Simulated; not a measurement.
System: MgBr₂, space group P-3m1 (No. 164).

Structure:
```xyz
3
Lattice="3.8193 0.0000 0.0000 -1.9096 3.3076 0.0000 0.0000 0.0000 6.5968" Properties=species:S:1:pos:R:3 pbc="T T T"
Mg    0.0000    0.0000    0.0000
Br    0.0000    2.2050    1.5031
Br    1.9096    1.1025    5.0938
```

Calculation: optical phonons of an insulator on the approach to the zone centre along x, y and z with the field of polar modes, imaginary frequencies are negative; plane waves with PAW datasets. Level: PBEsol, no spin polarisation.

- wave cutoff: 420 eV
- k mesh: 6×6×4
- occupations: fixed
- pressure: 0 GPa

Describe the result: the polar optical modes, transverse and longitudinal, for each direction of approach to the zone centre.

Along x the polar lines lie at 206.2, 294.4, 306.5 cm⁻¹; along y the polar lines lie at 206.2, 294.4, 306.5 cm⁻¹; along z the polar lines lie at 206.2, 334.8 cm⁻¹ (lines above 2 % of the strongest).

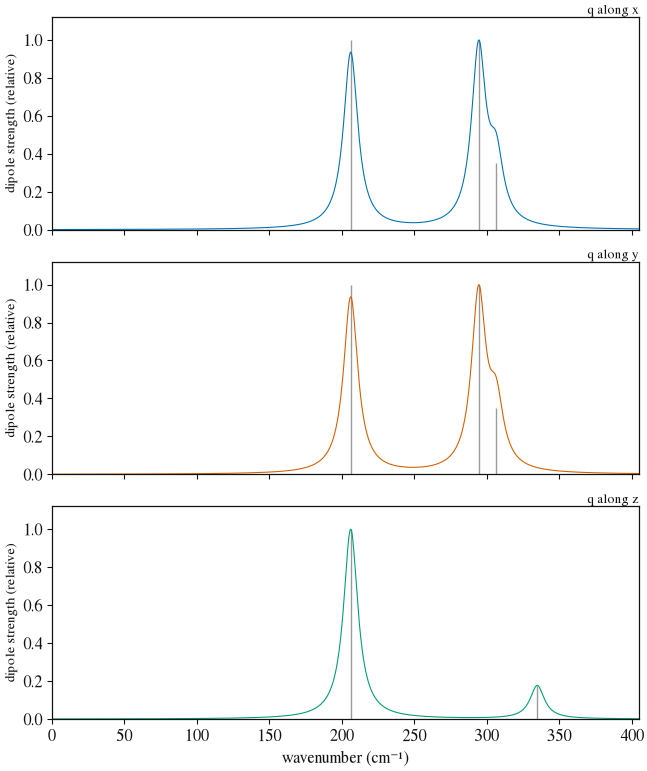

Lines are broadened by Lorentzians of 12 cm⁻¹ full width; each panel is scaled to its strongest line.

The PBEsol phonon run behind this took 7.6 min of wall time on one thread of Intel Xeon Platinum 8375C (Ice Lake), with a peak memory of 1.7 GiB. The command was `dft run input.yaml --threads 1 --pin off --max-ram 3072MiB --backend cpu --events-out ev --progress --plain --runs-dir out`. The host was shared, so the time is rough. The program was a development build.
